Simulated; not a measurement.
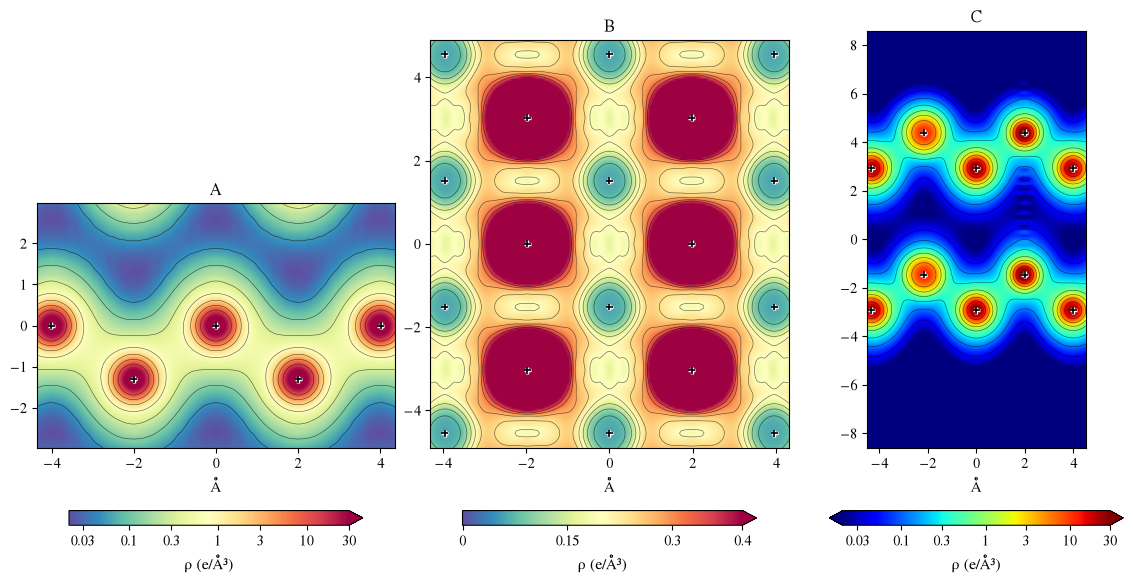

The valence pseudo-density of 3 systems, each on a plane through atoms (crosses mark nuclei in the plane).

All numbers below come from an electronic-structure code, DFT PBEsol, scalar-relativistic, plane waves, PAW.

System 1: Al2Cu, the (010) plane of the conventional cell. Space group P4/mmm; a cell that goes back to a database of computed crystals (as listed there, or changed since), not necessarily the ambient phase; computed without spin polarisation.

```yaml
crystal:
  lattice:
    - [3.95646, 0.00000, 0.00000]
    - [0.00000, 3.95646, 0.00000]
    - [0.00000, 0.00000, 3.03312]
  atoms:
    - { symbol: Al, position: [0.50000, 0.00000, 0.50000] }
    - { symbol: Al, position: [0.00000, 0.50000, 0.50000] }
    - { symbol: Cu, position: [0.00000, 0.00000, 0.00000] }
```

System 2: Ge, the (010) plane of the conventional cell. Space group I4₁/amd; changed on purpose from its base cell (strain -0.0750 x Voigt [0, 0, 1, 0, 0, 0], atoms carried along); computed pressure about 6 GPa in this cell.

```
CELL_PARAMETERS angstrom
2.83788 -2.83788 0.00000
2.83788 2.83788 0.00000
0.00000 0.00000 5.25008
ATOMIC_POSITIONS crystal
Ge 0.50000 0.50000 0.00000
Ge 0.00000 0.00000 0.50000
Ge 0.50000 0.00000 0.25000
Ge 0.00000 0.50000 0.75000
```

System 3: In2Ga2As3 (slab), the (110) plane of the calculation cell, a cut from vacuum to vacuum. Not relaxed (largest force 0.6 eV/Å).

```cif
data_structure
_symmetry_space_group_name_H-M 'P 1'
_symmetry_Int_Tables_number 1
_cell_length_a 5.9040
_cell_length_b 5.8607
_cell_length_c 23.7910
_cell_angle_alpha 90.000
_cell_angle_beta 90.000
_cell_angle_gamma 90.000
_cell_volume 823.20
loop_
_atom_site_label
_atom_site_type_symbol
_atom_site_fract_x
_atom_site_fract_y
_atom_site_fract_z
_atom_site_occupancy
In1 In 0.50000 0.50000 0.31525 1
Ga1 Ga 0.00000 0.00000 0.31525 1
As1 As 0.23029 0.25000 0.37683 1
As2 As 0.76971 0.75000 0.37683 1
In2 In 0.50000 0.00000 0.43842 1
Ga2 Ga 0.00000 0.50000 0.43842 1
As3 As 0.23029 0.75000 0.50000 1
As4 As 0.76971 0.25000 0.50000 1
In3 In 0.50000 0.50000 0.56158 1
Ga3 Ga 0.00000 0.00000 0.56158 1
As5 As 0.23029 0.25000 0.62317 1
As6 As 0.76971 0.75000 0.62317 1
In4 In 0.50000 0.00000 0.68475 1
Ga4 Ga 0.00000 0.50000 0.68475 1
```

Question: Which map belongs to which system?

Answer: Panel A is system 2, Ge: the plane holds Ge. Ge–Ge (2.40 Å): the density is about 0.54 e/Å³ at the midpoint. Panel B is system 1, Al2Cu: the plane holds Al and Cu. Al–Cu (2.49 Å): the density is about 0.31 e/Å³ at the midpoint. Panel C is system 3, In2Ga2As3: the plane holds As, In and Ga. Ga–As (2.48 Å): ρ at the midpoint is about 0.46 e/Å³.

Time and hardware: 3 timed runs behind this (PBEsol single point; inputs of 2 to 14 atoms) took 22 s to 6 min of wall time each, on one thread of Arm Neoverse V2. Launch command: `dft run input.yaml --threads 1 --pin off --max-ram 2560MiB --backend cpu --events-out ev --progress --plain --runs-dir out`. The hosts were shared with other jobs. The program was a development build.
